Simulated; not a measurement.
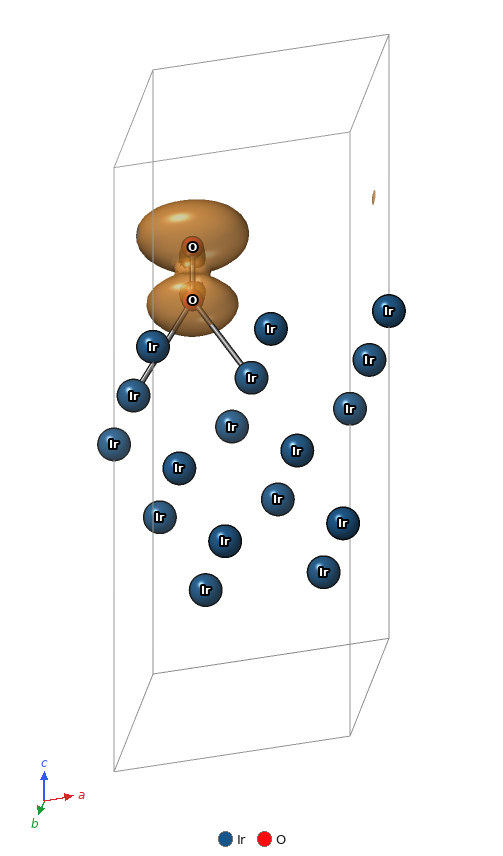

Figure. Ir₆O (slab). Isosurface of the electron localisation function at 0.6 (orange), seen at an oblique angle. Core shells and regions of very low density are left out. Sticks mark near contacts.

Not relaxed (largest force 1.4 eV/Å).

Computed with Kohn-Sham DFT of a periodic cell, PBE, built-in PAW.

Core electrons are frozen (PAW), and the valence fields are smoothed inside the atomic spheres.

```xyz
14
Lattice="5.4297 0.0000 0.0000 -2.7149 4.7023 0.0000 0.0000 0.0000 23.6683" Properties=species:S:1:pos:R:3 pbc="T T T"
Ir    1.3574    0.7837    8.0001
Ir    0.0000    3.1349    8.0001
Ir    4.0723    0.7837    8.0001
Ir    2.7148    3.1349    8.0001
Ir    2.7149    1.5674   10.2166
Ir    1.3575    3.9186   10.2166
Ir    0.0000    1.5674   10.2166
Ir   -1.3574    3.9186   10.2166
Ir   -1.3574    2.3511   12.4334
Ir    0.0000    0.0000   12.4334
Ir    1.3574    2.3511   12.4334
Ir    2.7149    0.0000   12.4334
O     0.0000    2.3511   14.4533
O     0.0000    2.3511   15.6883
```

Q: What do the ELF domains correspond to?

A: The surface consists of one region between bonded O–O atoms, counted in one cell of 14 atoms. Counts are for one cell; the picture repeats the cell along the surface.

Values along some short contacts:
O–O (1.24 Å): the ELF peaks at about 0.75 between the atoms. Ir–O (2.43 Å): the ELF is about 0.15 at the midpoint (no shared electron pair shows on this line).

Q: Metal or insulator at this level of theory?

A: It is metallic or semimetallic at this level of theory: no gap opens.

Timing: the PBE single point behind this (14 atoms in its input) needed 44 s (wall time) on 4 threads of Arm Neoverse V1, with a peak memory of 2 GiB. Command: `dft run input.yaml --threads 4 --pin off --max-ram 11264MiB --backend cpu --events-out ev --progress --plain --runs-dir out`. The host was shared with other jobs. The program was a development build.
